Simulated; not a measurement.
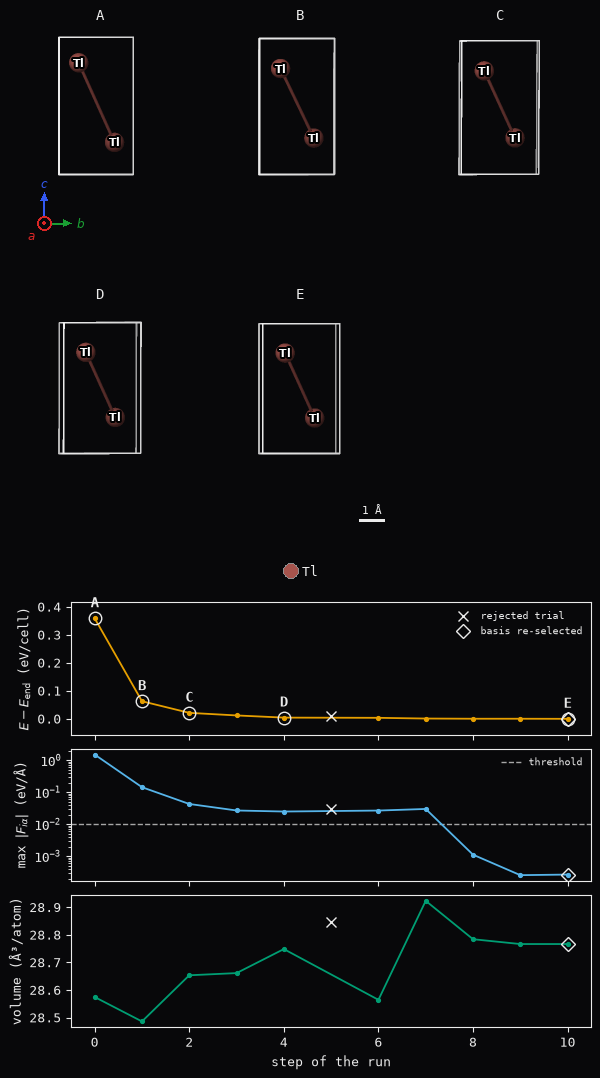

Frames of a relaxation of solid Tl (set up in P-1), marked on the history of the run. The picture is a ball-and-stick view of the cell of the calculation, seen along the a axis.

Case: atoms shaken by about 0.25 Å, then relaxed with the cell, LAPW in place of PAW files.

Theory: DFT, PBEsol, all-electron LAPW, scalar-relativistic.

Input
```yaml
crystal:
  lattice:
    - [3.456, 0.0, 0.0]
    - [-1.728, 2.9929837955, 0.0]
    - [0.0, 0.0, 5.525]
  atoms:
    - { symbol: Tl, position: [0.3513982333, 0.7467358067, 0.23378482] }
    - { symbol: Tl, position: [0.6997574067, 0.2654217733, 0.81338857] }
kpoints:
  mp_grid: { grid: [7, 7, 4] }
scf:
  occupations: { method: fermi_dirac, width: 0.05 }
hamiltonian:
  xc: pbesol
  pseudopotentials: { kind: all_electron, lapw: { basis_error: 0.001 } }
output:
  forces: true
  stress: true
relax:
  f_tol: 0.01
  max_steps: 80
  cell: {}
```

Run as
```bash
dft run input.yaml --threads 1 --pin off --max-ram 2048MiB --backend cpu --events-out ev --progress --plain --runs-dir out
```

Question: What happens along the run?

Answer: The energy falls by 0.359 eV per cell of the calculation in 8 accepted moves (10 points after the start). Largest force component: 1.5 eV/Å at the start, 0.00027 eV/Å at the end. Pressure: 3.73 GPa at the start and 0.01 GPa at the end. The line search rejected the trial step at point 5 of the run, counted from 0. The SCF was repeated once at an unchanged geometry on a basis and grid sized afresh for the cell, which shifted the energy by 0.3 meV per cell of the calculation at most. The largest moves relative to the cell, 0.24 Å, are those of Tl1 and Tl2. Tl1 goes along [−2 −3 3]. The volume changes by +0.7 %, with a = b 3.456 → 3.483 Å (+0.8 %), c 5.525 → 5.223 Å (−5.5 %), γ 120.0° → 114.8°. Near-neighbour distances that change, for instance: Tl1–Tl2 4.059 → 3.528 Å, Tl1–Tl2 (another image) 3.788 → 3.265 Å, Tl1–Tl2 (another image) 2.811 → 3.264 Å, Tl1–Tl2 (another image) 3.572 → 3.265 Å. The space group (tolerance 0.01 Å) goes from P-1 (No. 2) to Cmcm (No. 63). The run took about 6 core-minutes on a shared host. Energy changes below include the shifts from bases selected anew. From step 0 to 1: Tl atoms move most (0.19 Å), volume −0.3 %, energy −0.296 eV per cell of the calculation. From step 1 to 2: Tl atoms move most (0.06 Å), volume +0.6 %, energy −41.5 meV per cell of the calculation. From step 2 to 4: Tl atoms move most (0.06 Å), volume +0.3 %, energy −17.0 meV per cell of the calculation. From step 4 to 10: energy −4.3 meV per cell of the calculation.

| step | E − E(0), meV/atom | largest force component, eV/Å | pressure, GPa | volume, Å³/atom | note |
| --- | --- | --- | --- | --- | --- |
| 0 | 0.00 | 1.5106 | 3.73 | 28.575 |  |
| 1 | -148.12 | 0.1441 | 0.59 | 28.486 |  |
| 2 | -168.87 | 0.0430 | 0.14 | 28.653 |  |
| 3 | -173.47 | 0.0269 | 0.07 | 28.661 |  |
| 4 | -177.39 | 0.0250 | -0.03 | 28.748 |  |
| 5 | -174.93 | 0.0295 | 0.04 | 28.848 | rejected |
| 6 | -177.75 | 0.0268 | 0.34 | 28.564 |  |
| 7 | -179.03 | 0.0301 | -0.18 | 28.923 |  |
| 8 | -179.38 | 0.0011 | -0.01 | 28.784 |  |
| 9 | -179.39 | 0.0003 | 0.01 | 28.767 |  |
| 10 | -179.54 | 0.0003 | 0.01 | 28.767 | same geometry, new basis |
